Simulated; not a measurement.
System: C, space group P6_3/mmc (No. 194).

The given structure:
```xyz
16
Lattice="-2.5180 0.0000 0.0000 -1.2590 -2.1807 0.0000 0.0000 0.0000 16.6092" Properties=species:S:1:pos:R:3 pbc="T T T"
C     0.0000    0.0000   11.1528
C     0.0000    0.0000    2.8482
C    -1.2590   -2.1807   15.3051
C    -1.2590   -2.1807    7.0005
C     0.0000    0.0000   13.7610
C     0.0000    0.0000    5.4564
C    -1.2590   -2.1807    1.3041
C    -1.2590   -2.1807    9.6087
C    -1.2590   -0.7269   11.6723
C    -1.2590   -0.7269    3.3677
C    -2.5180   -1.4538   15.8246
C    -2.5180   -1.4538    7.5200
C    -1.2590   -0.7269   13.2414
C    -1.2590   -0.7269    4.9368
C    -2.5180   -1.4538    0.7845
C    -2.5180   -1.4538    9.0891
```

Computed with an electronic-structure code: rigid slide of a crystal across a plane by tilting cell vector c, one fault a cell, unrelaxed, by plane-wave density functional theory with PAW datasets, free energies less that of the undisturbed cell; scalar-relativistic. Level: PBE, no spin polarisation.

- wave cutoff: 420 eV
- k mesh: 10×10×2
- occupations: Gaussian
- smearing width: 0.05 eV
- k shift: (0, 0, 0) (mesh steps)
- start: relaxed
- height of the cut: 0 (fraction of cell vector c)
- slip vector: (1, 1) (multiples of cell vectors a and b)

The points at slip 0.5833, 0.6667, 0.75, 0.8333 and 0.9167 follow from computed ones by symmetry.

Predict the fault energy and shear traction against slip. The slip takes the values 0.0000, 0.0833, 0.1667, 0.2500, 0.3333, 0.4167, 0.5000, 0.5833, 0.6667, 0.7500, 0.8333, 0.9167.

The highest fault energy among the points, a lower bound to the barrier to rigid slip along this vector, is 13500 mJ/m² at slip 0.333; a local minimum of 12100 mJ/m² at slip 0.5 lies on this line, which needn't make it a metastable fault. The shear traction goes from 0 GPa at slip 0.0000 to −78 GPa at 0.9167, not monotonically, with a high of 141 GPa at 0.1667 and a low of −141 GPa at 0.8333. The spacing at cut is 1.57 Å.

```tsv
slip (fraction of the slip vector)	fault energy (mJ/m²)	shear traction (GPa)
0.0000	0.0	0
0.0833	1429.6	78
0.1667	5517.7	141
0.2500	10926.5	140
0.3333	13516.6	0
0.4167	12682.1	-29
0.5000	12144.4	0
0.5833	12682.1	29
0.6667	13516.6	0
0.7500	10926.5	-140
0.8333	5517.7	-141
0.9167	1429.6	-78
```

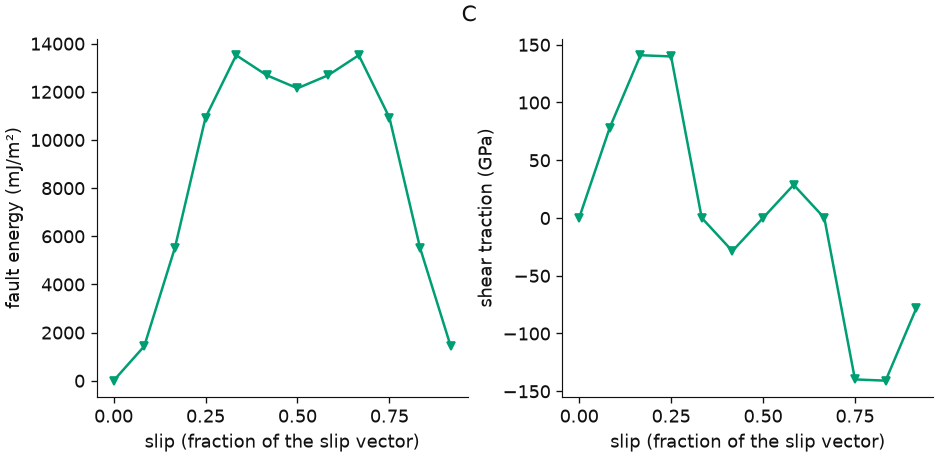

Note: gap closes along the scan on a mesh chosen for the insulator.

Cost: 7 of the runs behind this (PBE single point; inputs of 16 atoms) took 4 to 16 s of wall time each (median 9.9 s), on 2 threads of Intel Xeon Platinum 8488C (Sapphire Rapids). Launch command: `dft run input.yaml --threads 2 --pin off --max-ram 5120MiB --backend cpu --events-out ev --progress --plain --runs-dir out`. The hosts were shared with other jobs. The program was a development build.
